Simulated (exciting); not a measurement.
## Ta: 7 runs along one coordinate

System: Ta (1 atom in the cell).
Method: Kohn-Sham DFT of a periodic cell, PBEsol, all-electron LAPW+lo, shipped species files, no spin polarisation (exciting sodium).

The 7 runs differ only in the geometry, by an even scaling of the cell at fixed fractional positions. The structure derives from an entry of the Crystallography Open Database.

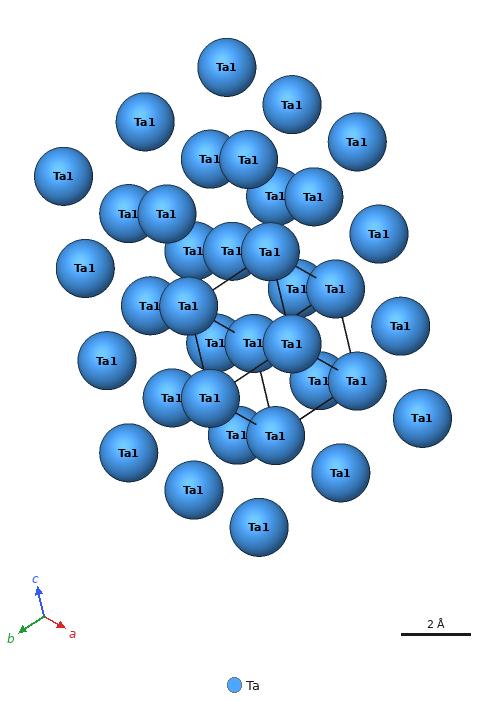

Figure 1. The structure of run 4 (spheres-only view of the cell of the calculation, repeated 2 × 2 × 3, seen at an oblique angle; atoms are numbered from 1 in the order of the input). An atom can appear more than once, as a periodic image.

## Input of run 4
```
<input>
  <title>Ta</title>
  <structure speciespath="./" tshift="false">
    <crystal scale="1">
      <basevect>-3.120466955072 3.120466955072 3.120466955072</basevect>
      <basevect>3.120466955072 -3.120466955072 3.120466955072</basevect>
      <basevect>3.120466955072 3.120466955072 -3.120466955072</basevect>
    </crystal>
    <species speciesfile="Ta.xml" rmt="2.3">
      <atom coord="0.000000000000 0.000000000000 0.000000000000"/>
    </species>
  </structure>
  <groundstate do="fromscratch" ngridk="11 11 11" rgkmax="9" gmaxvr="14" lmaxapw="10" lmaxmat="10" lmaxvr="8" xctype="GGA_PBE_SOL" stype="Fermi Dirac" swidth="0.00183747" nempty="12" ValenceRelativity="iora*" epsengy="1e-05" epspot="1e-05" maxscl="60" tforce="true" outputlevel="normal"/>
</input>
```

Command:
```bash
OMP_NUM_THREADS=1 exciting_smp
```

Run 5 has the same physical settings and fractional positions; its lattice vectors (Å) are:
```
  -1.662216    1.662216    1.662216
   1.662216   -1.662216    1.662216
   1.662216    1.662216   -1.662216
```

## Results, with one run withheld

| run | volume per atom (Å³) | free energy per atom, from the lowest run given (meV) |
| --- | --- | --- |
| 1 | 16.930 | 18.84 |
| 2 | 17.290 | 4.08 |
| 3 | 17.650 | 0.00 |
| 4 | 18.010 | 5.42 |
| 5 | 18.371 | ? |
| 6 | 18.731 | 41.10 |
| 7 | 19.091 | 70.03 |

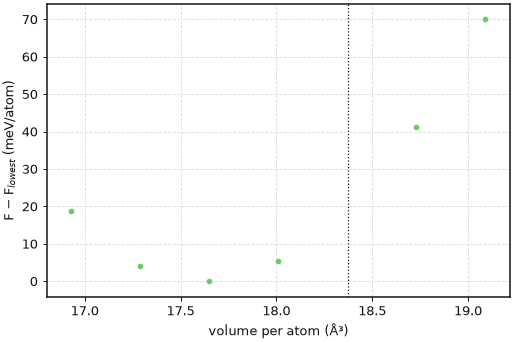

Figure 2. Free energy per atom of the runs given; the dotted line marks run 5.

Estimate the energy of run 5 from the others.

A cubic polynomial in V^(−2/3) (the Birch–Murnaghan form), fitted to the 6 runs given, misses them by at most 0.07 meV per atom. With x = V^(−2/3) − 0.14601 Å⁻², it reads F = 3.2526 − 3951.5 x + 1.1862e+06 x² − 3.2362e+05 x³ (meV per atom). At run 5 it gives 19.38 meV per atom, and the run itself gives 19.42. The fit has its minimum at 17.621 Å³ per atom, where V d²F/dV² gives 209 GPa: the bulk modulus at this level, since symmetry fixes the shape and the positions.

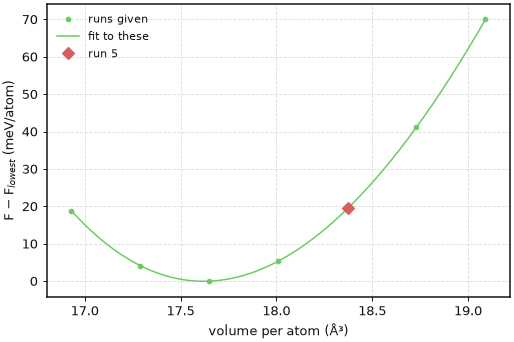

Figure 3. The fit and the withheld run.

## Some lines of the output (run 5)
```
[...]
 Total energy                               :    -15621.47596334
 Fermi energy                               :         0.46084822
 DOS at Fermi energy (states/Ha/cell)       :        27.58495832
 Absolute change in total energy   (target) :  0.701740E-03  ( 0.100000E-04)
 Total energy                               :    -15621.47596736
 Fermi energy                               :         0.46084828
 DOS at Fermi energy (states/Ha/cell)       :        27.58500789
 Absolute change in total energy   (target) :  0.402319E-05  ( 0.100000E-04)
 Total energy                               :    -15621.47596438
 Fermi energy                               :         0.46084827
 DOS at Fermi energy (states/Ha/cell)       :        27.58500904
 Absolute change in total energy   (target) :  0.297963E-05  ( 0.100000E-04)
 Total energy                               :    -15621.47596882
 DOS at Fermi energy (states/Ha/cell)       :        27.58499491
```

Notes: Spin–orbit coupling is left out, which matters for Ta.

Wall time of the runs: PBEsol single point, 29 s; PBEsol equation of state (6 runs), 26 to 31 s each. They ran on one thread of Arm Neoverse V1. This isn't a like-for-like benchmark. The hosts were shared with other jobs.
